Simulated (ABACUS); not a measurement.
**Energy of TaF3 along an even scaling of the cell**

System: TaF3 (4 atoms in the cell).
Method: Kohn-Sham DFT of a periodic cell, PBE, PseudoDojo NC SR 0.4.1 PBE standard, no spin polarisation (ABACUS 3.10.1).

The 7 runs differ only in the geometry, by an even scaling of the cell at fixed fractional positions. The structure derives from an entry of the Crystallography Open Database.

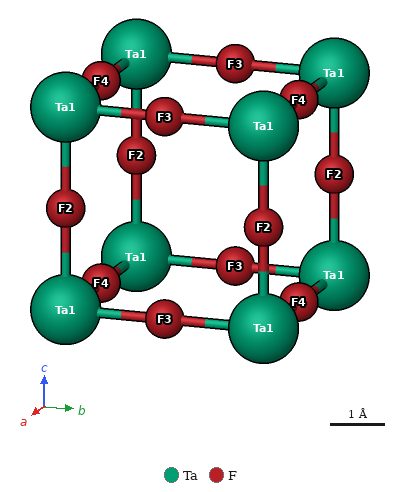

Figure 1. The structure of run 4 (ball-and-stick view of the cell of the calculation, seen slightly off an axis; atoms are numbered from 1 in the order of the input).

## The input of run 4
```
INPUT_PARAMETERS
suffix              TaF3
calculation         scf
basis_type          pw
pseudo_dir          ./
symmetry            1
dft_functional      pbe
ecutwfc             84
pseudo_rcut         10
nspin               1
nbands              21
ks_solver           dav
smearing_method     fd
smearing_sigma      0.00367493
scf_thr             1e-08
scf_nmax            100
mixing_type         broyden
mixing_beta         0.7
cal_force           1
cal_stress          1
kpar                4
```

## File STRU of run 4
```
ATOMIC_SPECIES
Ta 180.9479 Ta.upf
F 18.9984 F.upf

LATTICE_CONSTANT
1.8897261246

LATTICE_VECTORS
3.9012000000 0.0000000000 0.0000000000
0.0000000000 3.9012000000 0.0000000000
0.0000000000 0.0000000000 3.9012000000

ATOMIC_POSITIONS
Direct

Ta
0.0
1
0.0000000000 0.0000000000 0.0000000000 1 1 1

F
0.0
3
0.0000000000 0.0000000000 0.5000000000 1 1 1
0.0000000000 0.5000000000 0.0000000000 1 1 1
0.5000000000 0.0000000000 0.0000000000 1 1 1
```

## File KPT of run 4
```
K_POINTS
0
Gamma
7 7 7 0 0 0
```

Command:
```bash
OMP_NUM_THREADS=1 mpirun -np 4 abacus > log
```

Run 2 differs from it as follows:
```diff
-3.9012000000 0.0000000000 0.0000000000
-0.0000000000 3.9012000000 0.0000000000
-0.0000000000 0.0000000000 3.9012000000
+3.8484746178 0.0000000000 0.0000000000
+0.0000000000 3.8484746178 0.0000000000
+0.0000000000 0.0000000000 3.8484746178
```

## Results, with one run withheld

| run | volume per atom (Å³) | free energy per atom, from the lowest run given (meV) | pressure (GPa) |
| --- | --- | --- | --- |
| 1 | 13.953 | 281.25 | 38.98 |
| 2 | 14.250 | ? | ? |
| 3 | 14.547 | 155.76 | 29.02 |
| 4 | 14.843 | 106.00 | 24.71 |
| 5 | 15.140 | 63.92 | 20.76 |
| 6 | 15.437 | 28.80 | 17.17 |
| 7 | 15.734 | 0.00 | 13.93 |

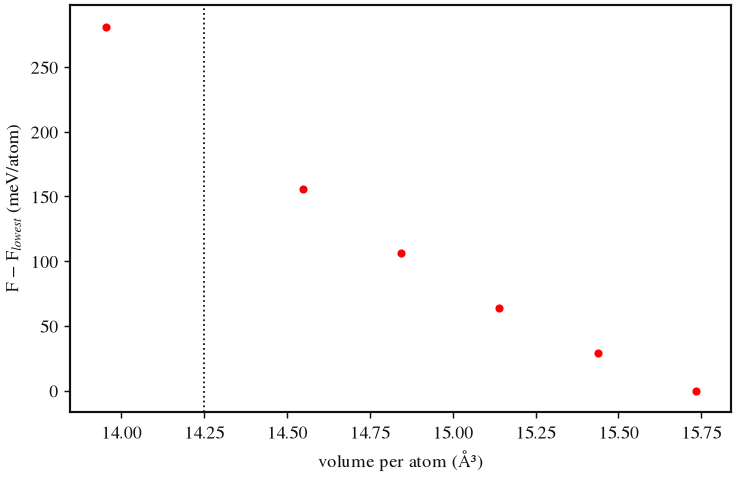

Figure 2. Free energy per atom of the runs given; the dotted line marks run 2.

What should run 2 give?

A cubic polynomial in V^(−2/3) (the Birch–Murnaghan form), fitted to the 6 runs given, misses them by at most 0.07 meV per atom. With x = V^(−2/3) − 0.16498 Å⁻², it reads F = 94.006 + 20027 x + 6.2809e+05 x² − 86934 x³ (meV per atom). At run 2 it gives 213.89 meV per atom, and the run itself gives 213.90. The slope of the fit gives a pressure −dF/dV of 33.79 GPa there, and the run prints 33.76 GPa. The fit has no minimum inside this range.

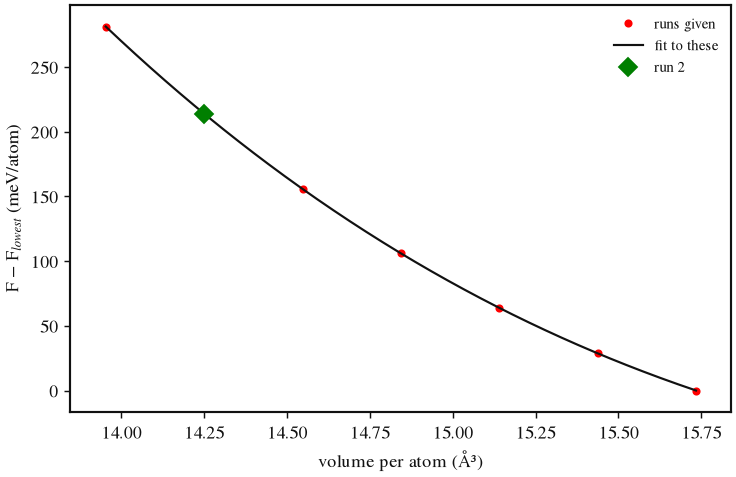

Figure 3. The fit and the withheld run.

## Some lines of the output (run 2)
```
[...]
       total electron number of element F = 21
 E_Fermi        0.7367470658         10.0239580791
 E_Fermi        0.7691017410         10.4641660188
 E_Fermi        0.7899475077         10.7477872257
 E_Fermi        0.7911603386         10.7642886364
 E_Fermi        0.7961000583         10.8314969706
 E_Fermi        0.7972400585         10.8470074699
 E_Fermi        0.7976349554         10.8523803169
 E_KS(sigma->0) -278.2426105287      -3785.6849295854
 E_Fermi        0.7978184489         10.8548768746
 final etot is -3785.7012871 eV
 EFERMI = 10.854876875 eV
 TOTAL-PRESSURE: 337.586289 KBAR
 !FINAL_ETOT_IS -3785.7012871295200966 eV
```

Notes: Spin–orbit coupling is left out, which matters for Ta.

Run times: 7 timed runs behind this (PBE equation of state; inputs of 4 atoms) took 9 to 12 s of wall time each (median 11 s), on 4 MPI ranks of Intel Xeon Platinum 8488C (Sapphire Rapids). The hosts were shared with other jobs, which can slow a run.
